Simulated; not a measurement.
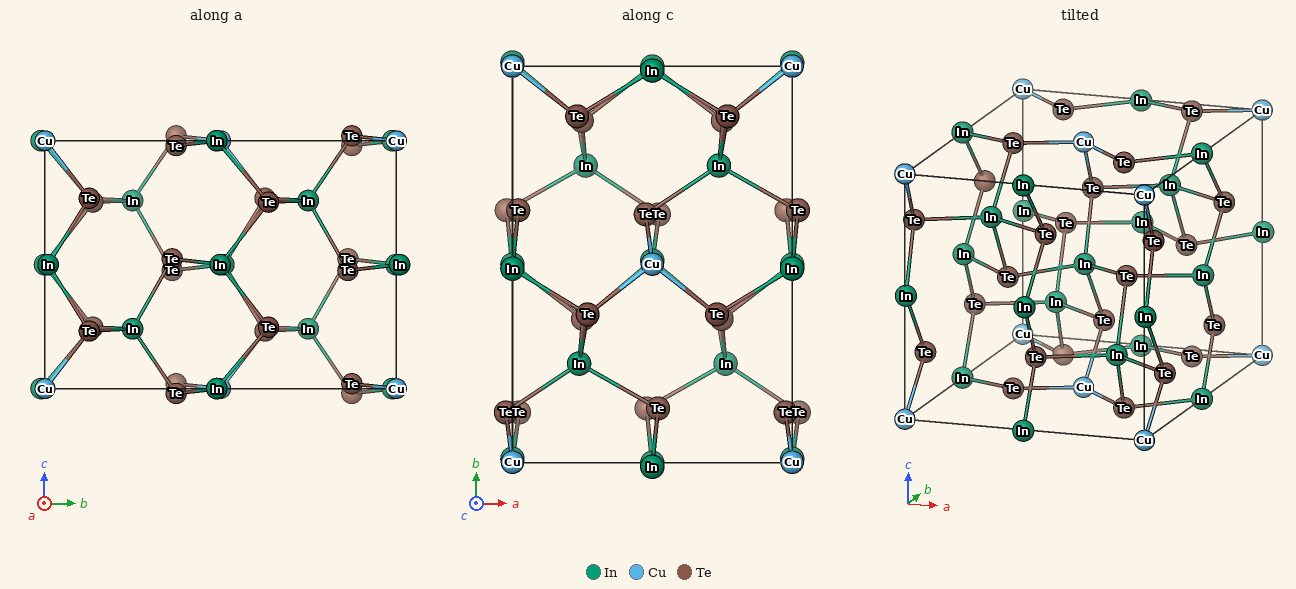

The figure gives a ball-and-stick picture of the atoms, viewed along the a axis, along the c axis and slightly off an axis. The conventional unit cell is outlined; an atom on or near a face, edge or corner is repeated at each equivalent position.

The cell is given by a = 8.84 Å, b = 12.53 Å, c = 8.84 Å, α = 90.00°, β = 90.07°, γ = 90.00°.

The bonds drawn are Cu–Te up to 3.27 Å, In–Te up to 3.53 Å (cut-off distances).

What ratio of elements does the structure have?

Answer. In5CuTe8. The cell holds 10 In, 2 Cu, 16 Te, counting shared atoms by their share.

Lattice type?

Answer. Base-centred monoclinic.

How many neighbours does In have, and of what kind?

Answer. Four Te in a distorted tetrahedral arrangement at about 2.8 to 2.9 Å.

In how many dimensions do the bonds extend?

Answer. The bonds build a three-dimensional framework.

The model was built from a structure listed in the Materials Project. Relaxation method: unnamed code, DFT, r2SCAN, plane waves, PAW.

Run time: the r2SCAN relaxation behind this (14 atoms in its input) needed 39 s (wall time) on one NVIDIA H100 GPU, with 2 threads of AMD EPYC 7R13 (Zen 3). The host was shared with other jobs. The program was a development build.
